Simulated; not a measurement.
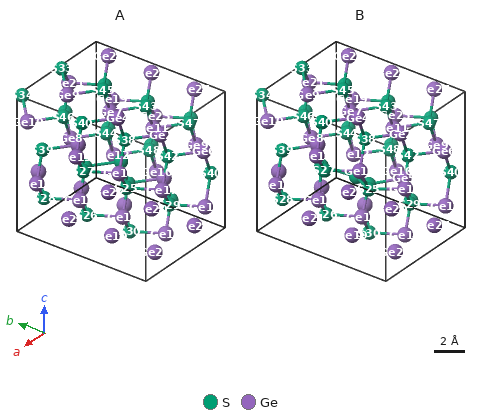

Two geometries of a defect cell of composition Ge$_{23}$S$_{25}$, drawn at one scale. One is the start of a relaxation, the other its converged end. Style: ball-and-stick. Shown: the cell of the calculation, reduced to other axes (origin shifted), from a free direction. Lengths and directions refer to the drawn axes.

Method: DFT PBE, scalar-relativistic, plane waves, PAW. Settings: plane-wave cutoff 420 eV; k-point mesh 2 × 2 × 2; occupations gaussian; smearing width 0.01 eV; mesh shifted by (0.5, 0.5, 0.5); no spin polarisation; atoms relaxed in a fixed cell; force threshold 0.025 eV/Å; at most 45 steps.

> Which geometry has the lower energy?

Structure B is the relaxed one. Case: S on a Ge site (c), charge +0, atoms relaxed at the host's cell. The atom that moves furthest is an S atom (1.11 Å along [2 0 −3]). Largest moves by element: S 1.11 Å, Ge 0.23 Å. The cell doesn't change. Near-neighbour distances that change, for instance: S–S 2.463 → 2.157 Å, S–S 2.459 → 2.500 Å, Ge–S 2.459 → 2.424 Å, Ge–S 2.459 → 2.488 Å. Among the angles between lasting bonds that change: S–S–S 92.8° → 123.7°, S–S–Ge 106.2° → 76.0°, S–S–S 96.4° → 108.1°. After 8 accepted moves (9 points after the start) the energy has fallen by 1.348 eV per cell of the calculation. Largest force component: 0.47 eV/Å at the start, 0.022 eV/Å at the end. The line search rejected the trial step at point 8 of the run, counted from 0. The run took 6 min on 4 threads of Arm Neoverse V2, on a shared host, peak memory 2.9 GiB.
